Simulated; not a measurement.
Cell and atoms:

```
CELL_PARAMETERS angstrom
3.31794 0.00000 0.00000
-1.65897 2.87342 0.00000
0.00000 0.00000 16.65814
ATOMIC_POSITIONS crystal
W 0.00000 0.00000 0.50000
Se 0.33333 0.66667 0.59979
Se 0.33333 0.66667 0.40021
```

Q: Describe what this structure looks like.

A: The material is WSe$_{2}$. It has 3 atoms to the cell (1 W, 2 Se). W is coordinated by six Se in a trigonal prismatic arrangement at 2.54 Å. Se bonds to three W in a trigonal pyramidal arrangement at 2.54 Å. Some metal-metal contacts may not be counted. The contacts within bonding distance build WSe2 layers parallel to (001).

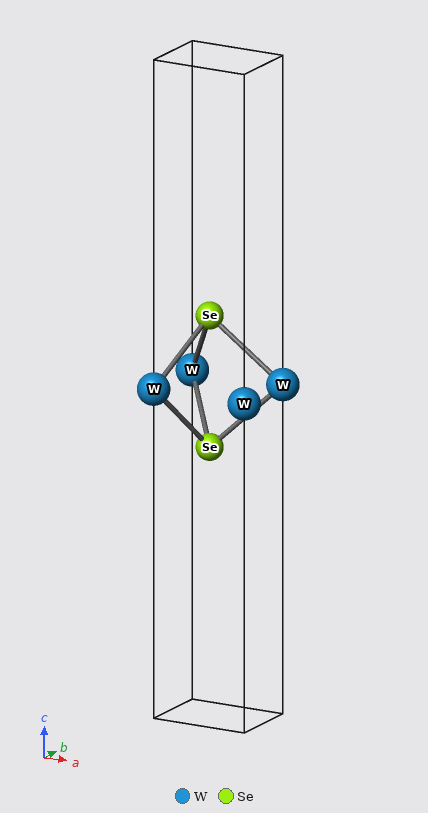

Drawn in the ball-and-stick manner and seen slightly off an axis. Atoms at the boundary of the simulation cell (the box) are drawn once for each face, edge or corner they touch.

The model was built from a structure listed in the Materials Project. Earlier steps of the study, as a rule a relaxation of our own, may have changed the cell and positions, so they can lie some per cent off the listed ones. A calculation with the program used it as input.

Run time: a run of the r2SCAN single point behind this (3 atoms in its input) took 78 s of wall time on one thread of Intel Xeon at 2.5 GHz (Skylake/Cascade Lake), with a peak memory of 0.74 GiB. The host was shared, so the time is rough. The program was a development build.
